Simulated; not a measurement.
Input file:

```
crystal:
  lattice:
    - [3.9063657035, 0.0, 0.0]
    - [0.0, 3.9063657035, 0.0]
    - [0.0, 0.0, 4.661300739]
  atoms:
    - { symbol: Sn, position: [0.0, 0.5, 0.2373428064] }
    - { symbol: Sn, position: [0.5, 0.0, 0.7626571936] }
    - { symbol: O, position: [0.5, 0.5, 0.0] }
    - { symbol: O, position: [0.0, 0.0, 0.0] }
kpoints:
  mp_grid: { grid: [6, 6, 6] }
  band_path:
    path:
      - [0.0, 0.0, 0.0]
      - [0.0, 0.5, 0.0]
      - [0.5, 0.5, 0.0]
      - [0.0, 0.0, 0.5]
      - [0.0, 0.5, 0.5]
      - [0.5, 0.5, 0.5]
      - [-0.109375, -0.109375, 0.0]
    npoints: 1
hamiltonian:
  xc: pbe
scf:
  occupations: { method: fermi_dirac, width: 0.02 }
  n_extra_bands: 5
output:
  forces: true
  stress: true
  eigenvalues: true
  write_density: true
  write_potential: true
  elf: true
  volumetric_format: npy
```

Command:

```sh
dft run input.yaml --threads 2 --pin off --max-ram 29491MiB --backend cpu --events-out ev --progress --plain --runs-dir out
```

Below, planes, directions and counts refer to the conventional cell (a = 3.91 Å, b = 3.91 Å, c = 4.66 Å, α = 90.00°, β = 90.00°, γ = 90.00°).

Space group P4/nmm; a cell that goes back to a database of computed crystals (as listed there, or changed since), not necessarily the ambient phase; started from the database structure prototype, which need not be the ambient phase; changed on purpose from its base cell (epitaxial xy strain +3.0%); not relaxed (largest force 0.4 eV/Å).

All numbers below come from DFT, PBE, plane waves, PAW.

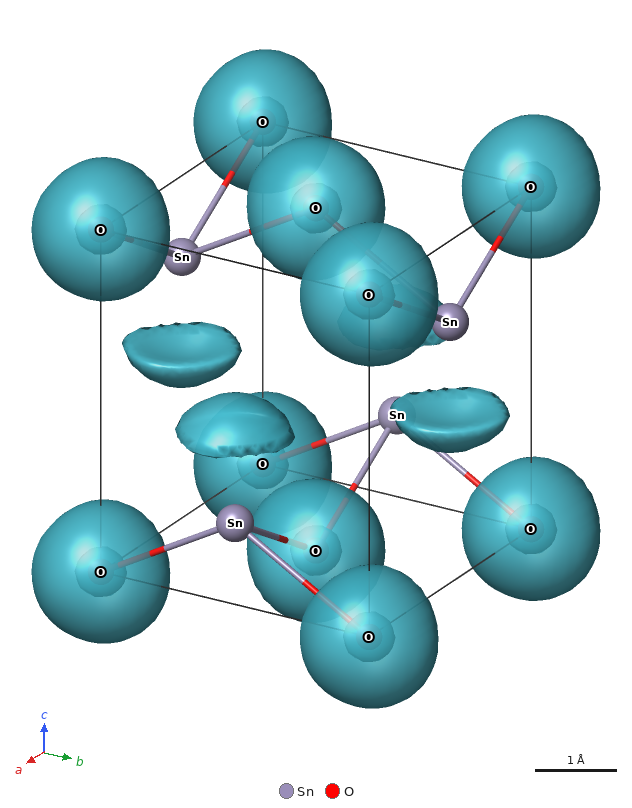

SnO. Isosurface of the ELF at 0.65 (cyan), seen at an oblique angle. Core shells and regions of very low density are left out. Sticks mark near contacts.

Core electrons are frozen (PAW), and the valence fields are smoothed inside the atomic spheres.

### Identify the bonds, lone pairs and shells in this picture.

At this value the surface marks out two lobes on Sn, pointing away from the bonds (lone pairs) and two regions wrapped around O (the valence shell of each), counted in one cell of 4 atoms. Any copies at cell faces, edges or corners count once.

Values along some short contacts:
Sn–O (2.24 Å): the ELF peaks at about 0.85 in the valence shell of O, 0.6 Å from its nucleus, and is about 0.20 at the midpoint; no localised pair shows between them.

### Metal or insulator at this level of theory?

It is gapped, with a Kohn–Sham gap of 0.39 eV on the k-point mesh, an upper bound to the gap of this method.

The PBE single point behind this (4 atoms in its input) took 2.3 s (wall time) on 2 threads of AMD EPYC 7R13 (Zen 3), with a peak memory of 0.5 GiB. The host was shared with other jobs. The program was a development build.
